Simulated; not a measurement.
The calculation's input:

```
crystal:
  lattice:
    - [4.0452315431, 0.0, 0.0]
    - [0.0, 4.0452315431, 0.0]
    - [0.0, 0.0, 4.2634898911]
  atoms:
    - { symbol: Ba, position: [0.5, 0.5, 0.5912757175] }
    - { symbol: Ti, position: [0.0, 0.0, 0.108422716] }
    - { symbol: O, position: [0.0, 0.5, 0.0602445497] }
    - { symbol: O, position: [0.5, 0.0, 0.0602445497] }
    - { symbol: O, position: [0.0, 0.0, 0.5398094571] }
basis:
  ecutwfc: 420
kpoints:
  mp_grid: { grid: [8, 8, 6] }
hamiltonian:
  xc: pbe
scf:
  occupations: { method: gaussian, width: 0.02 }
output:
  forces: true
  stress: true
  eigenvalues: true
  write_density: true
  write_potential: true
  elf: true
  volumetric_format: npy
relax:
  adjacent_minimum: "off"
  f_tol: 0.008
  max_steps: 40
```

Launched as:

```sh
dft run input.yaml --threads 1 --pin off --max-ram 2560MiB --backend cpu --events-out ev --progress --plain --runs-dir out
```

Below, planes, directions and counts refer to the conventional cell (a = 4.05 Å, b = 4.05 Å, c = 4.26 Å, α = 90.00°, β = 90.00°, γ = 90.00°).

The fields are those of the run's last geometry, not of the input's.

Space group P4mm; a structure from a database of computed crystals, not necessarily the ambient phase; changed on purpose from its base cell (equal strain along all axes, cell held, atoms relaxed: +1.5 %); computed pressure about −5 GPa in this cell; computed without spin polarisation.

Method: DFT PBE, scalar-relativistic, plane waves, PAW.

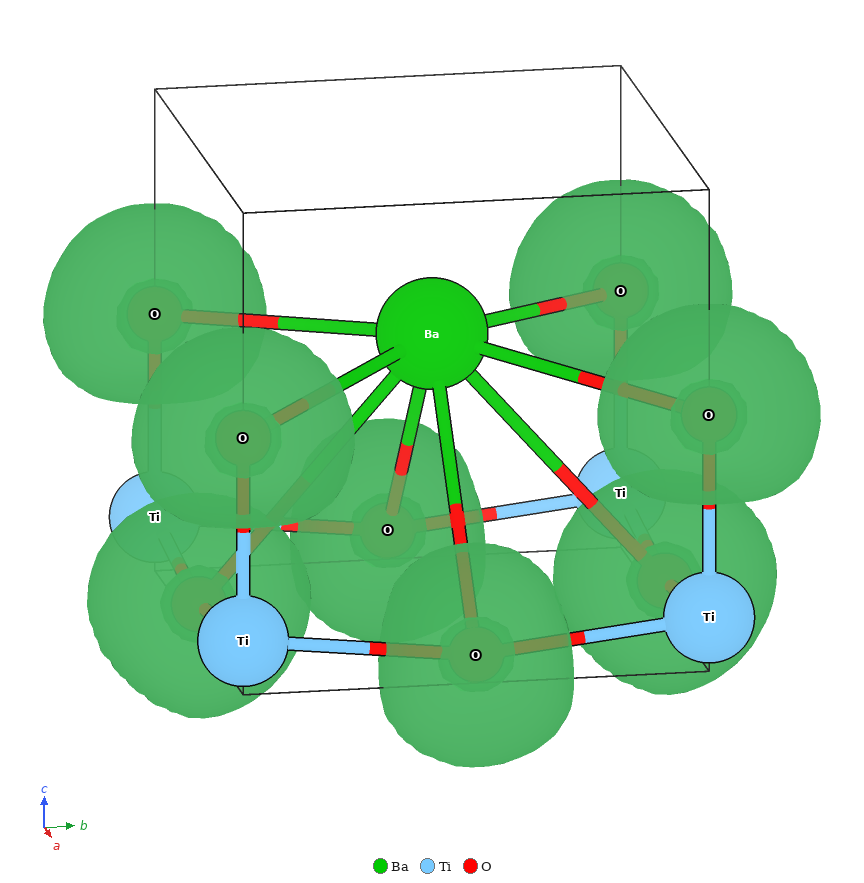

BaTiO₃. Isosurface of the ELF at 0.65 (green), seen slightly off an axis. Core shells and regions of very low density are left out. Sticks mark near contacts.

In a PAW calculation such maps are meaningful between the atoms, not at the nuclei.

What do the ELF domains correspond to?

Answer. At this value the surface marks out three regions wrapped around O (the valence shell of each), counted in one cell of 5 atoms. Any copies at cell faces, edges or corners count once.

Values along some short contacts:
Ti–O (1.80 Å): the ELF peaks at about 0.80 in the valence shell of O, 0.5 Å from its nucleus, and is about 0.30 at the midpoint (no localised pair shows between them). Ba–O (2.82 Å): the ELF is about 0.10 at the midpoint (an ionic contact with no shared pair).

The PBE relaxation behind this (5 atoms in its input) took 61 s (wall time) on one thread of Arm Neoverse V2, with a peak memory of 0.38 GiB. The host was shared with other jobs. The program was a development build.
